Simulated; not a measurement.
Given this structure:

```
W O
1.0
     7.07667    0.00000    0.00000
    -3.53833    6.12858    0.00000
     0.00000    0.00000    3.69389
W O
3 9
Direct
  0.50000 0.50000 0.00000
  0.00000 0.50000 0.00000
  0.50000 0.00000 0.00000
  0.20497 0.40995 0.00000
  0.59005 0.79503 0.00000
  0.79503 0.59005 0.00000
  0.79503 0.20497 0.00000
  0.00000 0.50000 0.50000
  0.50000 0.00000 0.50000
  0.50000 0.50000 0.50000
  0.20497 0.79503 0.00000
  0.40995 0.20497 0.00000
```

Question: Interpret the file: composition, symmetry and coordination.

Answer: Its composition is WO₃. It takes space group P6/mmm (No. 191) on a primitive hexagonal lattice. The cell has 12 atoms, namely 3 W, 9 O. The polyhedra are WO6 octahedra; they share corners. W is linked to six O in an octahedral arrangement at 1.85 Å. The O atoms are each bonded to two W at 1.85 Å. Some metal-metal contacts may not be counted. The bonds build a three-dimensional framework.

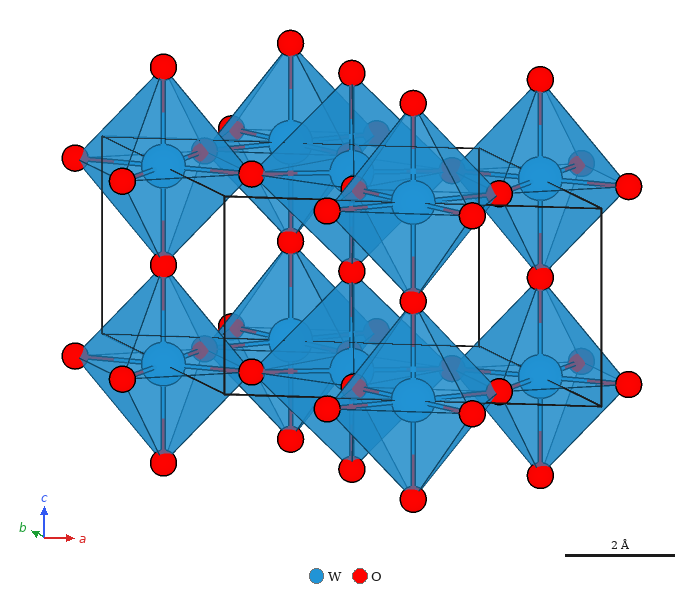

Polyhedral drawing of the structure, looking slightly off an axis. The conventional unit cell is outlined; an atom on or near a face, edge or corner is repeated at each equivalent position. Some atoms of the next cells are drawn as well.

Provenance: a structure listed in the Materials Project. It was relaxed with DFT PBE+U, scalar-relativistic, plane waves, PAW under a constraint or pressure on the cell, so some stress remains.

At this level of theory the cell isn't at rest (compressed, at 30 GPa), so its distances can differ from those at equilibrium, the more so the softer the solid.

The run behind this (12 atoms in its input) took 2.4 min of wall time on 2 threads of Intel Xeon at 2.5 GHz (Skylake/Cascade Lake), with a peak memory of 0.81 GiB. The command was `dft run input.yaml --threads 2 --pin off --max-ram 5120MiB --backend cpu --events-out ev --progress --plain --runs-dir out`. The host was shared, so the time is rough. The program was a development build.
